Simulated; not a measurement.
## Electronic structure of TlCrS$_{2}$ in real space

Input

```
crystal:
  lattice:
    - [1.769, 1.0213326262, 7.3066666667]
    - [-1.769, 1.0213326262, 7.3066666667]
    - [0.0, -2.0426652524, 7.3066666667]
  atoms:
    - { symbol: Cr, position: [0.0, 0.0, 0.0], spin: 2.6 }
    - { symbol: Tl, position: [0.1667, 0.1667, 0.1667] }
    - { symbol: S, position: [0.39, 0.39, 0.39] }
    - { symbol: S, position: [0.61, 0.61, 0.61] }
magnetization:
  spin_polarized: true
kpoints:
  mp_grid: { grid: [10, 10, 10] }
scf:
  occupations: { method: fermi_dirac, width: 0.1 }
  lower_state_search: "off"
hamiltonian:
  xc: pbe
  pseudopotentials: { kind: paw }
output:
  eigenvalues: false
  eigenstates:
    nscf_kmesh: { grid: [15, 15, 15] }
    top_band: c59
    magnetocrystalline_anisotropy:
      directions: [[0.0, 0.0, -1.0], [-0.5, 0.8660254, 0.0], [0.0, 1.0, 0.0]]
  write_density: true
  write_potential: true
  elf: true
  volumetric_format: npy
```

Run with:

```sh
dft run input.yaml --threads 2 --pin off --max-ram 6144MiB --backend cpu --events-out ev --progress --plain --runs-dir out
```

Below, planes, directions and counts refer to the conventional cell (a = 3.54 Å, b = 3.54 Å, c = 21.92 Å, α = 90.00°, β = 90.00°, γ = 120.00°).

Space group R3m; spin-polarised.

Method: DFT, PBE, PAW with the program's default frozen-core files, scalar-relativistic.

The density is the valence pseudo-density of a PAW calculation; it isn't the true density close to the nuclei.

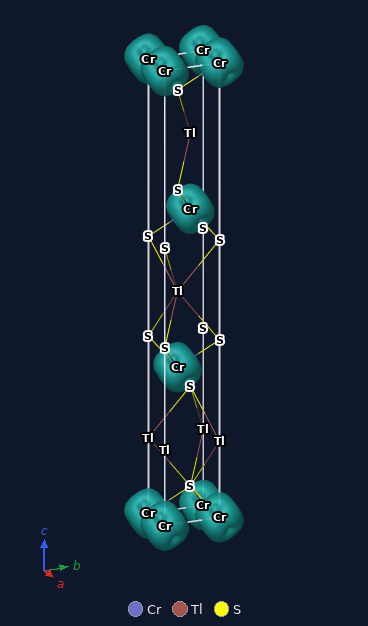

Figure 1. Isosurface of the spin density (up minus down) at +0.08 e/Å³ (teal), seen slightly off an axis. Sticks mark near contacts.

### Describe the spin distribution.

The largest spin moments sit on Cr: +2.6 μB (×3) in one cell of 12 atoms, with smaller moments on S (up to −0.05 μB): parallel main moments, as the calculation's own cell holds one site of this kind. The cell of the calculation (4 atoms) carries 3.0 μB of net spin moment.

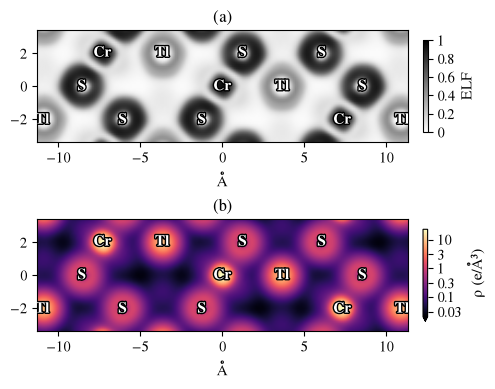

Figure 2. (a) ELF; (b) valence electron density on the (110) plane of the conventional cell.

### What do the fields say about this system?

- The plane passes through Cr, Tl and S nuclei.
- Cr–S (2.39 Å): the density is about 0.49 e/Å³ at the midpoint; the ELF peaks at about 0.90 in the valence shell of S, 0.8 Å from its nucleus, and is about 0.55 at the midpoint.
- Tl–S (3.16 Å): ρ at the midpoint is about 0.15 e/Å³; the ELF peaks at about 0.85 in the valence shell of S, 0.8 Å from its nucleus, and drops to about 0.15 between the two atoms.
- Between the atoms the lowest density in this plane is 0.02 e/Å³.
- The features right at Cr lie inside the PAW spheres, where the map follows smoothed inner orbitals and isn't to be read closely.

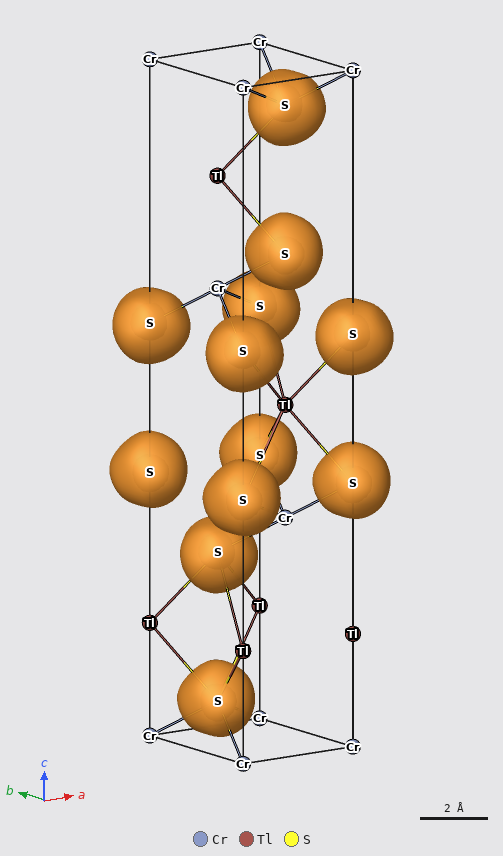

Figure 3. Isosurface of the ELF at 0.7 (orange), seen at an oblique angle. Only the valence region is drawn (cores and ρ < 0.01 e/Å³ removed). Sticks mark near contacts.

### Where are the electrons localised?

At this value the surface marks out six regions wrapped around S (the valence shell of each), counted in one cell of 12 atoms. Any copies at cell faces, edges or corners count once.

### Metal or insulator at this level of theory?

It has no gap at the Fermi level in this calculation; for some compounds with open d or f shells that is a failure of the functional, or of the magnetic order tried, and not a property.

Cost: the run behind this (4 atoms in its input) needed 2.7 min (wall time) on 2 threads of Intel Xeon 6975P-C (Granite Rapids), with a peak memory of 2.2 GiB. The host was shared, and the program was a development build.
